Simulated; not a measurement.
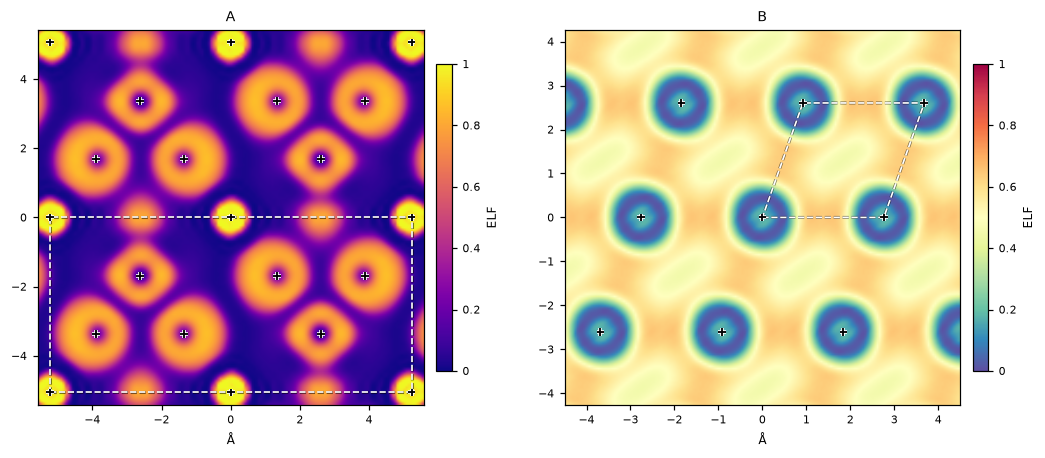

The ELF of 2 systems, each on a plane through atoms (crosses mark nuclei in the plane).

All numbers below come from DFT r2SCAN, scalar-relativistic, plane waves, PAW.

System 1: Al, the (001) plane of the conventional cell. Space group P-1; a cell that goes back to a database of computed crystals (as listed there, or changed since), not necessarily the ambient phase; not relaxed (largest force 0.5 eV/Å).

```
Al
1.0
     1.59437   -1.59437    1.59437
    -1.59437   -1.59437    1.59437
     0.63775   -7.01522   -5.73973
Al
4
Direct
  0.90000 0.75000 0.12500
  0.10000 0.25000 0.87500
  0.70000 0.75000 0.62500
  0.30000 0.25000 0.37500
```

System 2: LiNbO₂, the (110) plane of the conventional cell. Space group P6₃/mmc; not relaxed (largest force 1.2 eV/Å); computed pressure about 3 GPa in this cell.

```
CELL_PARAMETERS angstrom
2.92100 0.00000 0.00000
-1.46050 2.52966 0.00000
0.00000 0.00000 10.45900
ATOMIC_POSITIONS crystal
Li 0.00000 0.00000 0.00000
Li 0.00000 0.00000 0.50000
Nb 0.33333 0.66667 0.75000
Nb 0.66667 0.33333 0.25000
O 0.33333 0.66667 0.12850
O 0.66667 0.33333 0.62850
O 0.33333 0.66667 0.37150
O 0.66667 0.33333 0.87150
```

Q: Match each panel to its system.

A: Panel A is system 2, LiNbO₂: the plane holds Li, Nb and O. Nb–O (2.11 Å): the ELF peaks at about 0.80 in the valence shell of O, 0.6 Å from its nucleus, and drops to about 0.15 between the two atoms: no shared electron pair shows on this line. Panel B is system 1, Al: the plane holds Al. Al–Al (2.76 Å): the ELF peaks at about 0.65 between the atoms.

Timing: of two timed runs behind this (r2SCAN single point; inputs of 4 to 8 atoms), the shorter took 9.4 s of wall time and the longer 84 s, on 2 threads of Arm Neoverse V2. Launch command: `dft run input.yaml --threads 2 --pin off --max-ram 5120MiB --backend cpu --events-out ev --progress --plain --runs-dir out`. The hosts were shared, so the times are rough. The program was a development build.
